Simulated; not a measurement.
This input was run:

```
crystal:
  lattice:
    - [1.9610798073, 1.1322299547, 6.408627701]
    - [-1.9610798073, 1.1322299547, 6.408627701]
    - [0.0, -2.2644599094, 6.408627701]
  atoms:
    - { symbol: Ga, position: [0.9975033829, 0.9975033829, 0.9975033829] }
    - { symbol: Ga, position: [0.5025786388, 0.5025786388, 0.5025786388] }
    - { symbol: P, position: [0.6251109482, 0.6251109482, 0.6251109482] }
    - { symbol: As, position: [0.1248070201, 0.1248070201, 0.1248070201] }
basis:
  ecutwfc: 420
kpoints:
  mp_grid: { grid: [12, 12, 12] }
  band_path:
    path:
      - [[0.0, 0.0, 0.0], [-0.5, -0.5, -0.5], [-0.5, -0.18747551, -0.81252449]]
      - [[-0.18747551, 0.18747551, -0.5], [0.0, 0.0, -0.5], [0.0, 0.0, 0.0], [0.0, 0.34373775, -0.34373775]]
      - [[-0.34373775, 0.0, -0.65626225], [-0.5, 0.0, -0.5], [0.0, 0.0, 0.0]]
    npoints: 14
hamiltonian:
  xc: pbesol
scf:
  occupations: { method: gaussian, width: 0.02 }
  n_extra_bands: 10
output:
  forces: true
  stress: true
  eigenvalues: true
  populations: true
  dos: { projected: true, de: 0.02, nscf_kmesh: { grid: [18, 18, 18] } }
  bader: true
  write_density: true
  write_potential: true
  elf: true
  volumetric_format: npy
```

Command:
```bash
dft run input.yaml --threads 1 --pin off --max-ram 2560MiB --backend cpu --events-out ev --progress --plain --runs-dir out
```

Predict the main features of the band structure and density of states. The path is Γ–T–H2|H0–L–Γ–S0|S2–F–Γ.

The material is gapped. The gap along this path is 0.96 eV and direct: both edges lie at Γ. Two bands meet at the valence-band top at Γ: it is doubly degenerate (spin aside). The next level lies only 0.11 eV lower. The top valence band spans 2.4 eV and the lowest conduction band 2.5 eV. The direct gaps are 3.83 eV at L, 1.87 eV at T and 0.96 eV at Γ.

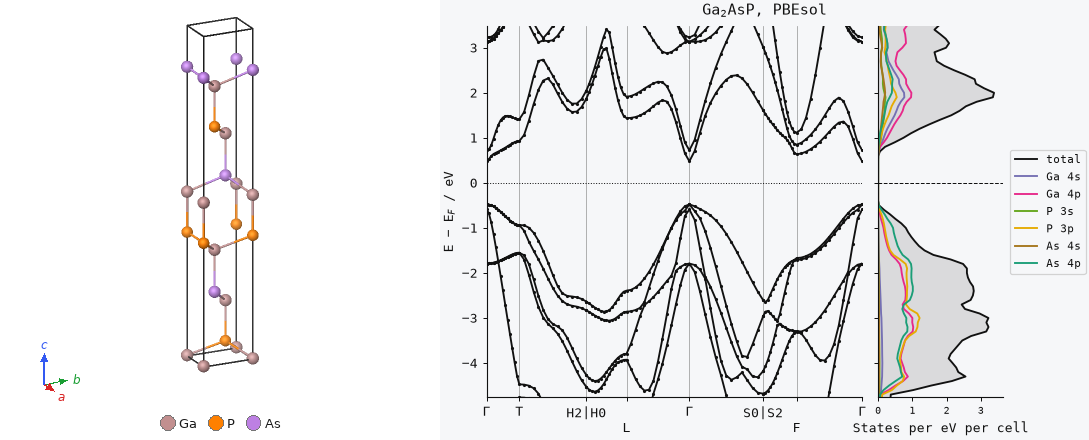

Band structure and density of states, beside the structure. Energies are counted from the Fermi level. The partial curves are projected on Löwdin-orthogonalised atomic shells.

A run of the PBEsol single point behind this (4 atoms in its input) took 5.7 min (wall time) on one thread of Intel Xeon Platinum 8259CL (Skylake/Cascade Lake), with a peak memory of 1.2 GiB. The host was shared, so the time is rough. The program was a development build.
